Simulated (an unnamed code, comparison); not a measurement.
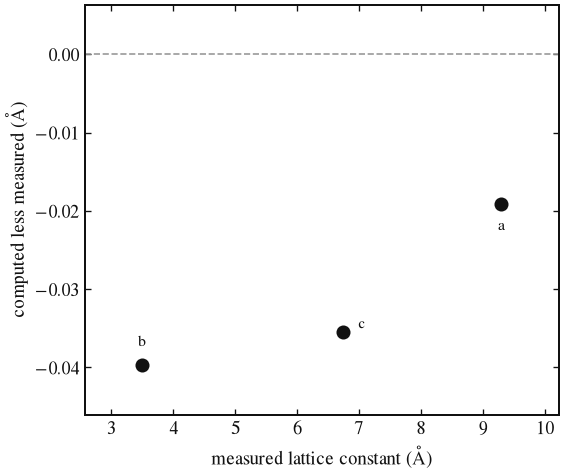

Caption: Comparison of calculated and measured values of the lattice constant for MgV₂O₆ (monoclinic brannerite-type), space group C2/m (No. 12). The deviations are plotted against the measured values.

The measurement: powder XRD; powder.

The mean deviation, computed less measured, is −0.031 Å and the mean absolute deviation 0.031 Å; every computed value is too low. The values, computed (measured): a 9.277 (9.296); b 3.461 (3.500); c 6.706 (6.741).

Computed with the unnamed code: density functional and related methods for the ideal system with static nuclei, beside a published experiment.

- method: PBEsol
- wave cutoff: 420 eV
- k mesh: 8x8x4

Keep in mind: about the measurement of a: Sentence also cites the JCPDS card; values taken as the authors' refinement because they carry uncertainties; same cell edge in the same C2/m setting; measured on powder at ambient pressure, computed with static nuclei; about the measurement of b: Sentence also cites the JCPDS card; values taken as the authors' refinement because they carry uncertainties; same cell edge along the unique axis in the same C2/m setting; computed with static nuclei; about the measurement of c: Sentence also cites the JCPDS card; values taken as the authors' refinement because they carry uncertainties; same cell edge in the same C2/m setting; computed with static nuclei.

Notes kept with the whole set of runs made for this paper; some concern runs or levels that aren't shown here:
- Plain PBE (with or without D3, U or spin-orbit coupling) is not among the levels shown.
- r2SCAN is not among the levels shown.

Run times: 3 of the runs behind this (unnamed code; inputs of 9 atoms) took 4 to 96 s of wall time each, on 4 threads of Arm Neoverse V1. For example: PBEsol cell relaxation, 69 s. Launch command: `dft run input.yaml --threads 4 --pin off --max-ram 10240MiB --backend cpu --events-out ev --progress --plain --runs-dir out`. The hosts were shared, so the times are rough. The unnamed code was a development build.
